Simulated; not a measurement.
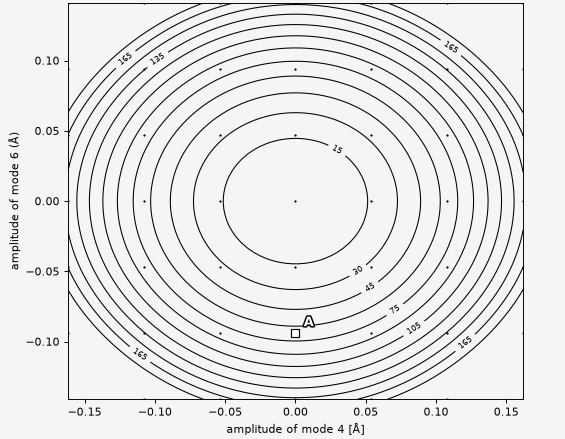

TiAl (P4/mmm, No. 123; 2 atoms in the cell). The energy is mapped over two normal modes frozen in (zone-centre modes of the 2-atom cell of this scan). The first coordinate is: amplitude of mode 4 (271 cm⁻¹), largest displacement; the second: amplitude of mode 6 (311 cm⁻¹), largest displacement. Nothing is relaxed (the cell and all other modes fixed). Grid: 7 × 7 points; 16 points were computed and 33 follow by symmetry. Points are written as (first, second). Energies are in meV per cell, from the lowest grid point. Method: DFT PBEsol, scalar-relativistic, plane waves, PAW. Settings: cutoff 520 eV, k-mesh 16×16×12 in the order of the run's cell vectors, gaussian smearing 0.15 eV, no spin polarisation.

Drawn: contour lines labelled in meV (none above 180), dots at the grid points, the point A. Between grid points the surface is interpolated.

### Is A at rest? If not, where is it pushed?

A, at (0.000 Å, −0.094 Å), is not a stationary point. The computed force is nearly zero along the first coordinate and 1400 meV for each Å towards larger values of the second coordinate.

PAW datasets: the set soft_1.

Cost: the run behind this (2 atoms in its input) needed 17 min (wall time) on one thread of Arm Neoverse N1. Command: `dft run input.yaml --threads 1 --pin off --max-ram 2048MiB --backend cpu --events-out ev --progress --plain --runs-dir out`. The host was shared with other jobs. The program was a development build.
